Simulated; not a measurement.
```yaml
crystal:
  lattice:
    - [7.78740, 0.00000, 0.00000]
    - [-3.89370, 6.74408, 0.00000]
    - [0.00000, 0.00000, 18.94071]
  atoms:
    - { symbol: P, position: [0.00000, 0.00000, 0.21119] }
    - { symbol: P, position: [0.00000, 0.50000, 0.21119] }
    - { symbol: P, position: [0.50000, 0.00000, 0.21119] }
    - { symbol: P, position: [0.50000, 0.50000, 0.21119] }
    - { symbol: Al, position: [0.16667, 0.33333, 0.25315] }
    - { symbol: Al, position: [0.16667, 0.83333, 0.25315] }
    - { symbol: Al, position: [0.66667, 0.33333, 0.25315] }
    - { symbol: Al, position: [0.66667, 0.83333, 0.25315] }
    - { symbol: P, position: [0.16667, 0.33333, 0.39284] }
    - { symbol: P, position: [0.16667, 0.83333, 0.39284] }
    - { symbol: P, position: [0.66667, 0.33333, 0.39284] }
    - { symbol: P, position: [0.66667, 0.83333, 0.39284] }
    - { symbol: Al, position: [0.33333, 0.16667, 0.35929] }
    - { symbol: Al, position: [0.33333, 0.66667, 0.35929] }
    - { symbol: Al, position: [0.83333, 0.16667, 0.35929] }
    - { symbol: Al, position: [0.83333, 0.66667, 0.35929] }
    - { symbol: H, position: [0.16667, 0.58333, 0.43207] }
```

Relaxed with some atoms or directions held in place (force components of up to 0.5 eV/Å remain); PAW files of the earlier set (soft_1); the program warned that a starting moment wasn't kept; spin-polarised, but the moments vanished.

These are results of DFT PBE, scalar-relativistic, plane waves, PAW, not measurements.

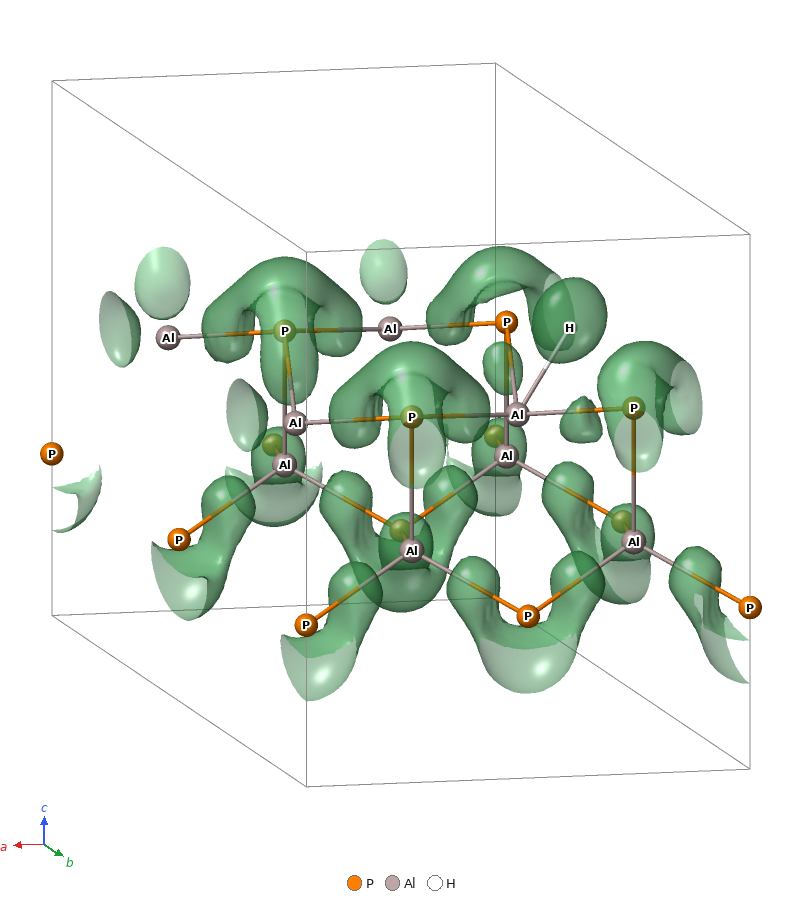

Al$_{8}$P$_{8}$H (slab). Isosurface of the ELF at 0.85 (green), seen at an oblique angle. Only the valence region is drawn (cores and ρ < 0.01 e/Å³ removed). Sticks mark near contacts.

Core electrons are frozen (PAW), and the valence fields are smoothed inside the atomic spheres.

Identify the bonds, lone pairs and shells in this picture.

Answer. The surface consists of two regions between bonded Al–P atoms, one region around a hydrogen nucleus and eight regions on P in which the atom's valence shell and bonds are merged, counted in one cell of 17 atoms. Counts are for one cell; the picture repeats the cell along the surface. Along the contacts the grid gives the following. Al–H (1.78 Å): the ELF climbs to about 1 towards the hydrogen. Al–P (2.34 Å): the ELF peaks at about 0.90 between the atoms.

Time and hardware: the PBE relaxation behind this (17 atoms in its input) took 8.7 min (wall time) on one thread of Intel Xeon Platinum 8488C (Sapphire Rapids), with a peak memory of 1.7 GiB. The command was `dft run input.yaml --threads 1 --pin off --max-ram 3072MiB --backend cpu --events-out ev --progress --plain --runs-dir out`. The host was shared, so the time is rough. The program was a development build.
